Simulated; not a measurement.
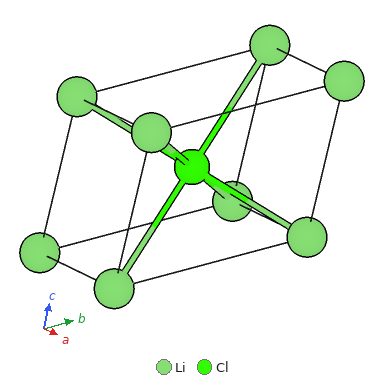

System: LiCl, space group Fm-3m (No. 225). The picture shows the cell.

Structure:
```xyz
2
Lattice="0.0000 2.5648 2.5648 2.5648 0.0000 2.5648 2.5648 2.5648 0.0000" Properties=species:S:1:pos:R:3 pbc="T T T"
Li    0.0000    0.0000    0.0000
Cl    2.5648    2.5648    2.5648
```

Method: deformation of a crystal at fixed volume, lengths along the axis scaled against those across it, fractional coordinates fixed, by plane-wave density functional theory with PAW datasets, free energies less that of the undisturbed cell; scalar-relativistic. Level: PBE, no spin polarisation.

- wave cutoff: 420 eV
- k mesh: 8×8×8
- occupations: Gaussian
- smearing width: 0.05 eV
- k shift: (0, 0, 0) (mesh steps)
- start: as given
- path: tetragonal
- axis direction: (0, 0, 1) (Cartesian unit vector)

Predict the energy change against relative axial ratio. The relative axial ratio takes the values 0.650, 0.707, 0.780, 0.850, 0.920, 0.960, 1.000, 1.050, 1.100, 1.200, 1.300, 1.414, 1.500.

The energy change is 466 meV/atom at relative axial ratio 0.650 and 191 meV/atom at 1.500; the lowest computed point is at relative axial ratio 1.000 (0 meV/atom), in a single well.

| axial ratio relative to the start | energy change (meV/atom) |
| --- | --- |
| 0.650 | 466 |
| 0.707 | 251 |
| 0.780 | 105 |
| 0.850 | 38 |
| 0.920 | 9 |
| 0.960 | 2 |
| 1.000 | 0 |
| 1.050 | 3 |
| 1.100 | 10 |
| 1.200 | 34 |
| 1.300 | 73 |
| 1.414 | 133 |
| 1.500 | 191 |

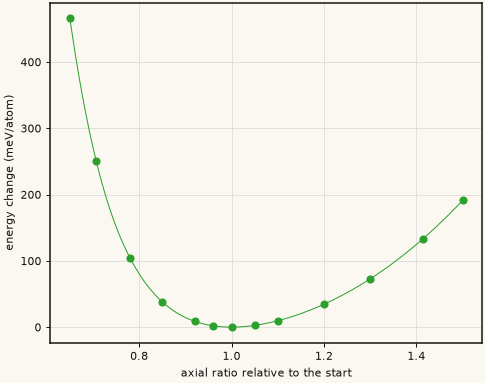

Limits of the calculation: reference crystal is not relaxed.

Cost: 13 of the runs behind this (PBE single point; inputs of 2 atoms) took 0.6 to 1.8 s of wall time each (median 1.4 s), on one thread of Arm Neoverse V2 (where recorded). Launch command of the longest: `dft run input.yaml --threads 1 --pin off --max-ram 1228MiB --backend cpu --events-out ev --progress --plain --runs-dir out`. Some hosts were shared with other jobs. The program was a development build.
